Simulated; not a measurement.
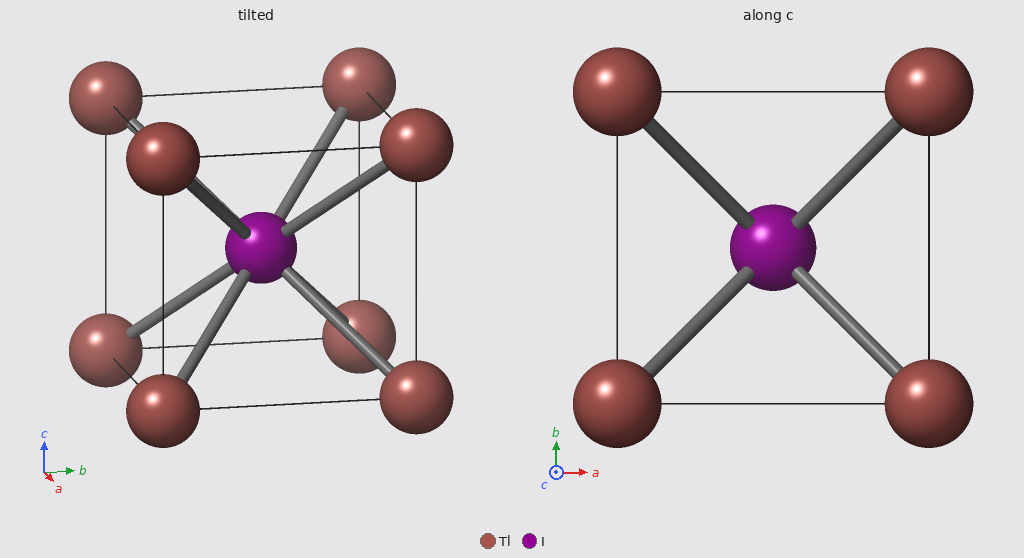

TlI, caesium chloride (CsCl, B2) type, space group Pm-3m (No. 221), a = 4.198 Å, b = 4.198 Å, c = 4.198 Å, α = 90.00°, β = 90.00°, γ = 90.00°. This ball-and-stick model is shown slightly off an axis and along the c axis. The frame is the conventional unit cell; atoms at its boundary are shown with their periodic copies. The cell is a structure as deposited in the Crystallography Open Database.

One fixed geometry was run with a growing share of exact exchange in a hybrid functional, screened with ω = 0.2 Å⁻¹. Alike in all runs: unnamed code; functional HSE06 form with a typed share of exact exchange; potentials built-in PAW; cutoff 420 eV; k mesh 3 × 3 × 3 on the run's cell of 2 atoms; occupations fermi-dirac, width 0.05 eV; no spin polarisation; no spin-orbit coupling.

| share of exact exchange | gap (eV) | pressure (GPa) |
| --- | --- | --- |
| 0.05 | 3.29 | 1.1 |
| 0.10 | 3.46 | 1.1 |
| 0.15 | 3.63 | 1.0 |
| 0.20 | 3.80 | 1.0 |
| 0.25 | 3.96 | 0.9 |
| 0.30 | 4.10 | 0.9 |
| 0.40 | ? | ? |
| 0.50 | 4.66 | 0.7 |

**Fit a straight line to the gaps given and fill in the missing row.**

The line is gap = 3.17 eV + 3.05 eV × share, which gives 4.39 eV at 0.40. The run gave 4.38 eV and a pressure of 0.8 GPa.

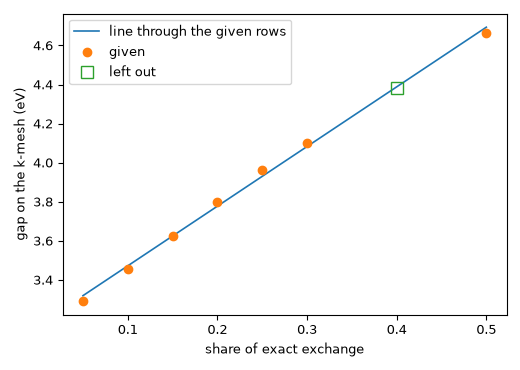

Gap against the share of exact exchange. Gaps are the least found on the k-mesh; a mesh with odd divisions misses some points on the zone boundary, so where the band edges lie there the true gap is smaller.

Caveat: the k mesh is coarse (spacing up to 0.50 Å⁻¹), so the values aren't converged, least of all with exact exchange; the PAW data sets were made with another functional, which shifts forces and pressure a little; spin-orbit coupling is left out, which shifts the gaps of compounds of heavy elements.

Cost: 8 timed runs behind this (inputs of 2 atoms) took 14 to 19 s of wall time each (median 15 s), on 2 threads of Intel Xeon at 2.7 GHz. Launch command: `dft run input.yaml --threads 2 --pin off --max-ram 5632MiB --backend cpu --events-out ev --progress --plain --runs-dir out`. The hosts were shared, and the program was a development build.
